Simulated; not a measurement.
**Single-point calculation of EuZr₇O₁₆ (charge −2) (part 2 of 2)**

The same run, continued: EuZr₇O₁₆ (defect cell, 24 atoms in the cell, total charge −2); DFT PBE+U, scalar-relativistic, plane waves, PAW, Ueff = 6 eV on Eu f, spin-polarised; cutoff 420 eV, 1×1×1 k-mesh, Gaussian smearing of 0.02 eV, collinear spins. The structure derives from a Materials Project entry. It belongs to a series of runs on one base structure; here: search for the state of the open shells.

Output, continued:
```
  k-point 0 ↑: bands = ["-37.3459", "-37.3204", "-37.3090", "-37.2818", "-37.1968", "-37.1764", "-37.1241", "-25.9043", "-15.9513", "-15.8738", "-15.8524", "-15.8349", "-15.7697", "-15.6975", "-15.6698", "-15.4698", "-15.4563", "-15.4073", "-15.3629", "-15.3474", "-15.3173", "-15.3094", "-15.2727", "-15.2596", "-15.2215", "-15.2113", "-15.1835", "-15.1714", "-15.1466", "-7.2386", "-6.8974", "-6.8104", "-6.6798", "-6.4473", "-6.3875", "-6.3273", "-6.0597", "-6.0002", "-5.8876", "-5.6538", "-5.5237", "-5.4268", "-5.3122", "-5.2790", "-5.1540", "-3.7126", "-3.4469", "-3.2859", "5.4378", "5.4750", "5.8936", "5.9684", "6.0393", "6.1700", "6.3459", "6.4131", "6.4656", "6.5883", "6.6629", "6.8034", "7.0716", "7.1825", "7.2438", "7.4196", "7.5533", "7.6094", "7.6250", "7.7048", "7.8047", "7.8972", "7.9804", "8.1632", "8.1883", "8.2777", "8.3802", "8.4967", "8.5611", "8.5974", "8.6990", "8.7433", "8.8235", "8.9812", "9.0958", "9.1807", "9.2249", "9.2696", "9.3425", "9.4400", "9.4735", "9.6214", "9.6893", "9.8557", "9.9099", "10.0079", "10.2329", "10.3380", "12.5897", "12.6267", "12.6815", "12.7413", "12.8087", "12.8405", "13.0740", "14.3432", "14.5102", "14.5972", "14.7565", "14.8789", "14.9604", "15.0526", "15.1162", "15.1928", "15.4127", "15.5669", "15.5915", "15.7831", "16.0010", "16.1027", "16.2708", "16.4453", "16.5393", "16.6430", "16.7163", "16.7925", "17.0274", "17.1141", "17.2409"]
  k-point 0 ↓: bands = ["-37.3378", "-37.3093", "-37.3028", "-37.2666", "-37.1789", "-37.1627", "-37.1055", "-22.8981", "-15.9432", "-15.8616", "-15.8360", "-15.8191", "-15.7568", "-15.6792", "-15.6507", "-15.4501", "-15.4440", "-15.3939", "-15.3502", "-15.3349", "-15.3048", "-15.2983", "-15.2570", "-15.2442", "-15.2048", "-15.1896", "-15.1634", "-15.1488", "-15.1285", "-7.2145", "-6.6242", "-6.4727", "-6.3923", "-6.3194", "-6.2594", "-6.1638", "-6.0282", "-5.8231", "-5.6884", "-5.5274", "-5.5161", "-5.4231", "-5.3049", "-5.2583", "-5.1429", "-2.1152", "-1.9632", "-1.8361", "5.4585", "5.4895", "5.9052", "5.9844", "6.0558", "6.1951", "6.3653", "6.4370", "6.4998", "6.6158", "6.6912", "6.8320", "7.1099", "7.2164", "7.2659", "7.4440", "7.5701", "7.6260", "7.6634", "7.7355", "7.8336", "7.9203", "8.0244", "8.1853", "8.2160", "8.3084", "8.4303", "8.5501", "8.5820", "8.6235", "8.7248", "8.8327", "8.8730", "9.0232", "9.1110", "9.2346", "9.2557", "9.3171", "9.4132", "9.4804", "9.5687", "9.6459", "9.7638", "9.9417", "9.9759", "10.1031", "10.3210", "10.3901", "14.3268", "14.4895", "14.5881", "14.7680", "14.8735", "14.9540", "15.0735", "15.1344", "15.1983", "15.4505", "15.5844", "15.5986", "15.8067", "16.0135", "16.1138", "16.2892", "16.4569", "16.5507", "16.6649", "16.7348", "16.7963", "17.0509", "17.1292", "17.2704", "17.4713", "17.9529", "18.0828", "18.2242", "18.3078", "18.5812", "18.7237"]
Occupation matrices written to [file]
--- Löwdin populations: 24 sites ---
  site symbol       q [e]    m [muB]
     0     Eu     16.7633     6.8639
     1     Zr     10.5658     0.0087
     2     Zr     10.5554     0.0281
     3     Zr     10.5560     0.0365
     4     Zr     10.5337     0.0253
     5     Zr     10.5455     0.0313
     6     Zr     10.5358     0.0174
     7     Zr     10.5626     0.0389
     8      O      6.6502    -0.0142
     9      O      6.7217     0.0014
    10      O      6.7324     0.0003
    11      O      6.7202     0.0019
    12      O      6.7036    -0.0118
    13      O      6.7682     0.0002
    14      O      6.7194    -0.0090
    15      O      6.7702     0.0008
    16      O      6.7641     0.0009
    17      O      6.6980    -0.0114
    18      O      6.7415    -0.0036
    19      O      6.7645     0.0010
    20      O      6.6572    -0.0131
    21      O      6.7387     0.0003
    22      O      6.7213    -0.0002
    23      O      6.6720    -0.0086
  spilling = 0.004215 (of n_electrons = 199.000000)
--- Occupation matrices: 1 shell (run DFT+U table (all-electron-ortho-atomic); ε = 5.46e-3) ---
  Eu0 f_4F: site group C1 (1)
  Eu0 f_4F up     Tr n = 6.8436  λ = 0.942 0.969 0.979 0.981 0.987 0.990 0.995  [xyz 0.39 A(1.00) | x(x2-3y2) 0.48 A(1.00) | 2× xyz 0.23 A(1.00) | 3× z(x2-y2) 0.20 A(1.00)]
  Eu0 f_4F dn     Tr n = 0.0476  λ = 0.003 0.005 0.005 0.006 0.008 0.009 0.012  [7× z3 0.14 A(1.00)]
  Tr n, λ and their labels are of the run-group-symmetrised matrices; stabiliser: 1 of 2 elements of G0×{1,Θ} (closed), max defect 8.3e-16 at τ = 1.2e-3
```

File populations.tsv:
```
# site	symbol	l	j	q_up	q_dn
# orbitals = lowdin
# n_electrons = 199.000000
# spilling = 0.004215
# projection_atom_Eu: [Kr 4d10] 4f7 5s2 5p6 5d0 6s2
# projection_atom_Zr: [Ar 3d10] 4s2 4p6 4d2 5s2
# projection_atom_O: [He] 2s2 2p4
0	Eu	0_5S	-	0.961094	0.964716
0	Eu	0_6S	-	0.163772	0.150610
0	Eu	1_5P	-	2.988320	2.983853
0	Eu	2_5D	-	0.843454	0.778241
0	Eu	3_4F	-	6.856928	0.072279
1	Zr	0_4S	-	0.967371	0.967334
1	Zr	0_5S	-	0.190883	0.190563
1	Zr	1_4P	-	2.993095	2.993068
1	Zr	2_4D	-	1.135890	1.127575
2	Zr	0_4S	-	0.961017	0.960923
2	Zr	0_5S	-	0.187625	0.186302
2	Zr	1_4P	-	2.992397	2.992412
2	Zr	2_4D	-	1.150683	1.124026
3	Zr	0_4S	-	0.961151	0.961040
3	Zr	0_5S	-	0.187559	0.186908
3	Zr	1_4P	-	2.993124	2.993103
3	Zr	2_4D	-	1.154450	1.118711
4	Zr	0_4S	-	0.961249	0.961169
4	Zr	0_5S	-	0.187721	0.186813
4	Zr	1_4P	-	2.993274	2.993275
4	Zr	2_4D	-	1.137249	1.112955
5	Zr	0_4S	-	0.961088	0.961028
5	Zr	0_5S	-	0.184984	0.184225
5	Zr	1_4P	-	2.992301	2.992325
5	Zr	2_4D	-	1.150011	1.119500
6	Zr	0_4S	-	0.963633	0.963530
6	Zr	0_5S	-	0.187986	0.187454
6	Zr	1_4P	-	2.992710	2.992684
6	Zr	2_4D	-	1.132268	1.115485
7	Zr	0_4S	-	0.957413	0.957255
7	Zr	0_5S	-	0.188320	0.187174
7	Zr	1_4P	-	2.991740	2.991756
7	Zr	2_4D	-	1.163269	1.125657
8	O	0_2S	-	0.858822	0.859540
8	O	1_2P	-	2.459193	2.472689
9	O	0_2S	-	0.871316	0.871168
9	O	1_2P	-	2.490226	2.488982
10	O	0_2S	-	0.868766	0.868588
10	O	1_2P	-	2.497607	2.497483
11	O	0_2S	-	0.871318	0.870850
11	O	1_2P	-	2.489749	2.488294
12	O	0_2S	-	0.866889	0.866372
12	O	1_2P	-	2.478997	2.491343
13	O	0_2S	-	0.878431	0.878021
13	O	1_2P	-	2.505764	2.505962
14	O	0_2S	-	0.866360	0.866338
14	O	1_2P	-	2.488854	2.497885
15	O	0_2S	-	0.875558	0.875436
15	O	1_2P	-	2.509925	2.509232
16	O	0_2S	-	0.874567	0.874467
16	O	1_2P	-	2.507916	2.507103
17	O	0_2S	-	0.862632	0.863138
17	O	1_2P	-	2.480668	2.491536
18	O	0_2S	-	0.865835	0.865887
18	O	1_2P	-	2.503120	2.506654
19	O	0_2S	-	0.876742	0.876375
19	O	1_2P	-	2.505967	2.505368
20	O	0_2S	-	0.863339	0.862986
20	O	1_2P	-	2.458733	2.472173
21	O	0_2S	-	0.874137	0.873885
21	O	1_2P	-	2.495385	2.495326
22	O	0_2S	-	0.869842	0.869540
22	O	1_2P	-	2.490727	2.491237
23	O	0_2S	-	0.862350	0.862140
23	O	1_2P	-	2.469367	2.478156
```

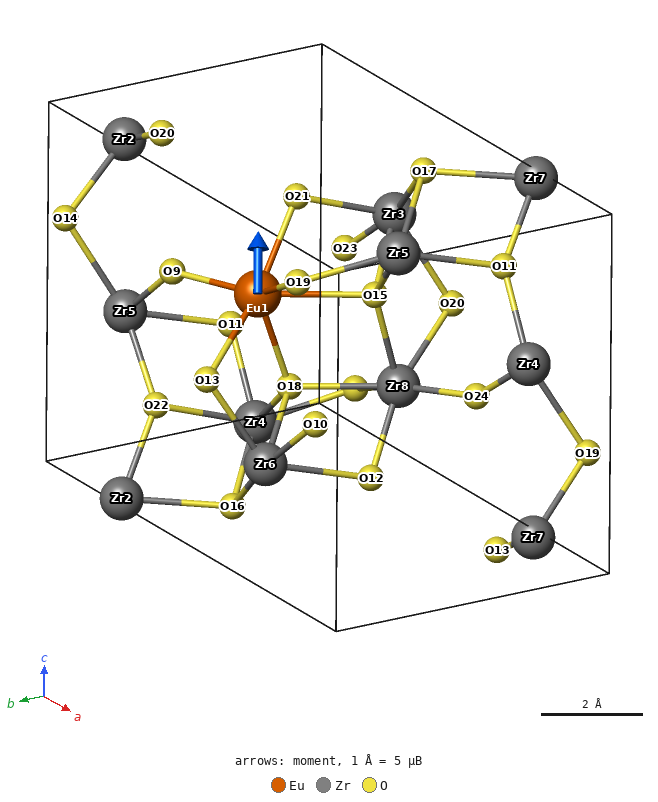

Fig. 1: Magnetic moments of the sites as blue arrows (ball-and-stick view of the cell of the calculation, seen at an oblique angle; atoms are numbered from 1 in the order of the input); small moments hardly show. The run is collinear, so the axis drawn is arbitrary. Site moments: Eu1 (6.43 μB). They are counted near the atoms and needn't add up to the moment of the cell.

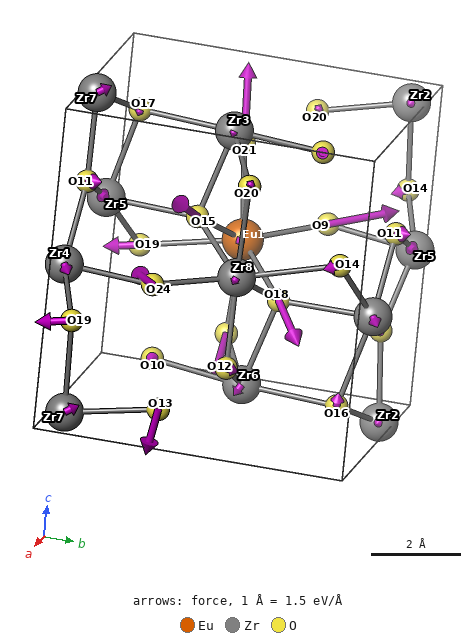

Fig. 2: Forces on the atoms as pink arrows (ball-and-stick view of the cell of the calculation, seen slightly off an axis; atoms are numbered from 1 in the order of the input). The largest act on O21 (2.77 eV/Å); O9 (2.57 eV/Å); O24 (2.12 eV/Å); O18 (2.11 eV/Å), among others. 

The run was set up as follows.

The input:
```yaml
crystal:
  lattice:
    - [-4.2974406772, 0.0, -5.2917551017]
    - [5.189566393, 5.2420800908, -0.0119864089]
    - [5.189566393, -5.2420800908, -0.0119864089]
  atoms:
    - { symbol: Eu, position: [0.2113521825, 0.4541430378, 0.4784471548], spin: 6.0 }
    - { symbol: Zr, position: [0.211143302, 0.9470488988, 0.9878269133] }
    - { symbol: Zr, position: [0.7103123802, 0.4882510843, 0.9422036475] }
    - { symbol: Zr, position: [0.708157222, 0.9892809609, 0.4428810576] }
    - { symbol: Zr, position: [0.2872151218, 0.0203760586, 0.5568098185] }
    - { symbol: Zr, position: [0.2991387528, 0.5146275478, 0.0551898892] }
    - { symbol: Zr, position: [0.7886280444, 0.0535868387, 0.0091313012] }
    - { symbol: Zr, position: [0.7950907069, 0.559110834, 0.515360691] }
    - { symbol: O, position: [0.1571787998, 0.7101411385, 0.5558958292] }
    - { symbol: O, position: [0.1714423495, 0.1971020262, 0.0546665358] }
    - { symbol: O, position: [0.6526906972, 0.0245402595, 0.6948588808] }
    - { symbol: O, position: [0.6775260452, 0.5323486587, 0.1995702961] }
    - { symbol: O, position: [0.9764883122, 0.3873554805, 0.1175367733] }
    - { symbol: O, position: [0.985257525, 0.9209561681, 0.6567550589] }
    - { symbol: O, position: [0.5279428802, 0.3633958925, 0.6107539598] }
    - { symbol: O, position: [0.5150523918, 0.8653360452, 0.097348608] }
    - { symbol: O, position: [0.4804396428, 0.1373343062, 0.8975403512] }
    - { symbol: O, position: [0.4996923959, 0.6432810758, 0.3875597276] }
    - { symbol: O, position: [0.0048929914, 0.0882963091, 0.353072714] }
    - { symbol: O, position: [0.0292752136, 0.6156125635, 0.864940584] }
    - { symbol: O, position: [0.3402941523, 0.4525178336, 0.8099075947] }
    - { symbol: O, position: [0.3239423283, 0.9446600264, 0.3007913678] }
    - { symbol: O, position: [0.8340680834, 0.801490362, 0.9565730308] }
    - { symbol: O, position: [0.818779377, 0.2981486913, 0.4560348932] }
  host:
    lattice:
      - [5.189566393, 0.0, -0.0119864089]
      - [0.0, 5.2420800908, 0.0]
      - [-0.8921257157, 0.0, 5.3037415106]
    atoms:
      - { symbol: Zr, position: [0.7242321914, 0.9562064282, 0.7899661612] }
      - { symbol: Zr, position: [0.7242321914, 0.5437935718, 0.2899661612] }
      - { symbol: Zr, position: [0.2757678086, 0.4562064282, 0.7100338388] }
      - { symbol: Zr, position: [0.2757678086, 0.0437935718, 0.2100338388] }
      - { symbol: O, position: [0.0649840473, 0.1736495616, 0.8500018186] }
      - { symbol: O, position: [0.0649840473, 0.3263504384, 0.3500018186] }
      - { symbol: O, position: [0.5490158777, 0.2567540144, 0.0244693241] }
      - { symbol: O, position: [0.4509841223, 0.7567540144, 0.4755306759] }
      - { symbol: O, position: [0.5490158777, 0.2432459856, 0.5244693241] }
      - { symbol: O, position: [0.4509841223, 0.7432459856, 0.9755306759] }
      - { symbol: O, position: [0.9350159527, 0.6736495616, 0.6499981814] }
      - { symbol: O, position: [0.9350159527, 0.8263504384, 0.1499981814] }
total_charge: -2
basis:
  ecutwfc: 420
  xc_grid: 2
kpoints:
  mp_grid: { grid: [1, 1, 1], shift: [0.0, 0.0, 0.0] }
hamiltonian:
  xc: pbe
  hubbard: { sites: [{ species: Eu, l: f, u_eff: 6.0 }] }
scf:
  occupations: { method: gaussian, width: 0.02 }
output:
  forces: true
  stress: false
  eigenvalues: true
  populations: true
  hubbard: { sites: [{ species: Eu, l: f }] }
magnetization:
  spin_polarized: true
```

Launched with:
```bash
dft run input.yaml --threads 8 --pin off --max-ram 16384MiB --backend cpu --events-out ev --progress --plain --runs-dir out
```

Summary:

```tsv
quantity	value
outcome	converged
electrons treated	199
free energy	−47145.2408 eV
Fermi energy	13.700 eV
gap on the k-point mesh	1.25 eV
net moment of the cell	7.00 μB
integrated absolute moment	7.18 μB
largest force (length of the vector)	2.773 eV/Å
hardware	8 threads of Arm Neoverse V2, 24 GiB of memory available, shared host
wall time	3.1 s (CPU time 19 s)
peak memory	0.63 GiB
```

Remarks:

The k-point mesh is coarse (a preliminary or cheap run), so energies and forces are approximate. The electronic state found may not be the lowest one. Warnings of the run: no lower state was ruled out. The cell is charged and computed with a neutralising background, so its energy and pressure depend on the cell and aren't those of a real crystal. The mesh needn't hold the band edges, so the true gap of this method can differ. DFT+U on an f shell has many self-consistent states, and spin–orbit coupling is left out here.
